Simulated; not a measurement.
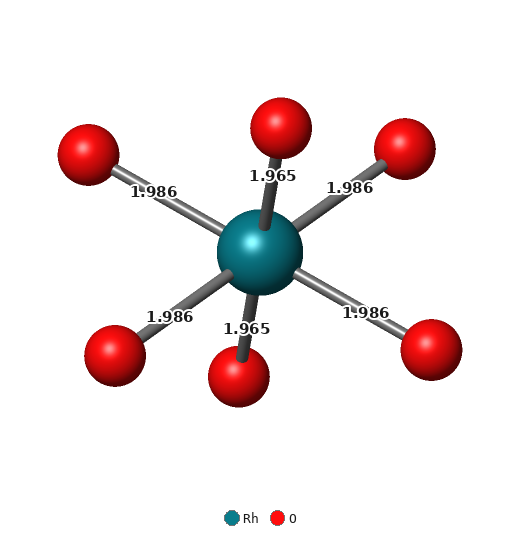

The surroundings of site Rh1 (at 0.000, 0.000, 0.000) in RhO2 in space group P4_2/mnm, with bond lengths in Å.

Origin of the cell: the geometry relaxed with DFT PBE, scalar-relativistic, plane waves, PAW.

```xyz
6
Lattice="4.5283 0.0000 0.0000 0.0000 4.5283 0.0000 0.0000 0.0000 3.1082" Properties=species:S:1:pos:R:3 pbc="T T T"
Rh    0.0000    0.0000    0.0000
Rh    2.2641    2.2641    1.5541
O     1.3894    1.3894    0.0000
O     0.8747    3.6535    1.5541
O     3.6535    0.8747    1.5541
O     3.1389    3.1389    0.0000
```

Bond valence s = exp((R0 − d)/b), R0 fitted to published crystal structures with b = 0.37 Å; R0 in Å: Rh3+–O 1.793; Rh4+–O 1.842.

Question: Which oxidation state of Rh do these bonds support?

Answer: With the Rh3+ parameters the computed sum is 2 × 0.628 + 4 × 0.594 = 3.63. With the Rh4+ parameters the computed sum is 2 × 0.717 + 4 × 0.678 = 4.14. The sum matches its own assumption best for Rh4+, which also balances the formula's charge.

Question: And over the whole structure?

Answer:
| site | x, y, z | formal valence | bond-valence sum | difference |
| --- | --- | --- | --- | --- |
| Rh1 | 0.000, 0.000, 0.000 | +4 | 4.25 | 0.25 |
| O1 | 0.307, 0.307, 0.000 | −2 | 2.13 | 0.13 |

These sums include all anions within 5 Å. The global instability index (root mean square of the differences over all atoms) is 0.18 v.u.: moderate strain, common in real structures. Cells relaxed with PBE tend to have slightly long bonds, which would lower such sums; a cell held at other lengths needn't follow.

Cost: the PBE cell relaxation behind this (6 atoms in its input) took 82 s of wall time on one thread of Arm Neoverse V2, with a peak memory of 0.52 GiB. Command: `dft run input.yaml --threads 1 --pin off --max-ram 2560MiB --backend cpu --events-out ev --progress --plain --runs-dir out`. The host was shared with other jobs. The program was a development build.
